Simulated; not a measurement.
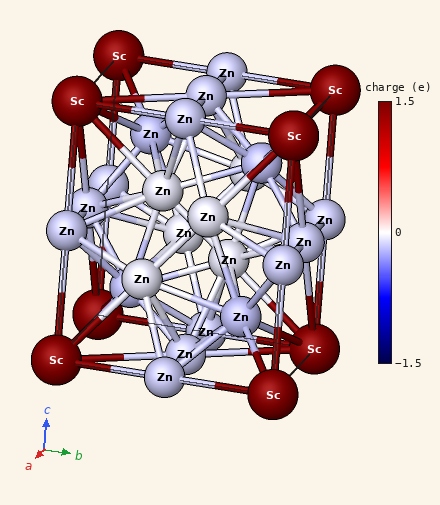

Ball-and-stick representation of a periodic structure, projected slightly off an axis. The simulation cell is drawn as a box. The atoms of this ScZn12 cell are coloured by their Bader charge.

Level of theory: DFT, PAW plane waves, PBE. Settings were a 420 eV plane-wave basis, an 8×8×8 sampling of the Brillouin zone, Fermi-Dirac smearing of 0.1 eV, no spin polarisation.

Question: Which way does the charge move?

Answer: Most positive: Sc; most negative: Zn. Charges: about Sc +1.4 e; Zn -0.2 to -0.1 e.

Note that this is a structure as deposited in the Crystallography Open Database, scaled to 102.1 % of the listed volume, and that it hasn't been relaxed. A calculation with the program used it as input.

At this level of theory the cell isn't at rest (force components up to 0.7 eV/Å), so its distances can differ from those at equilibrium, the more so the softer the solid.

Run time: the run behind this (13 atoms in its input) needed 7.6 min (wall time) on one thread of Arm Neoverse N1, with a peak memory of 1.2 GiB. The host was shared, so the time is rough. The program was a development build.
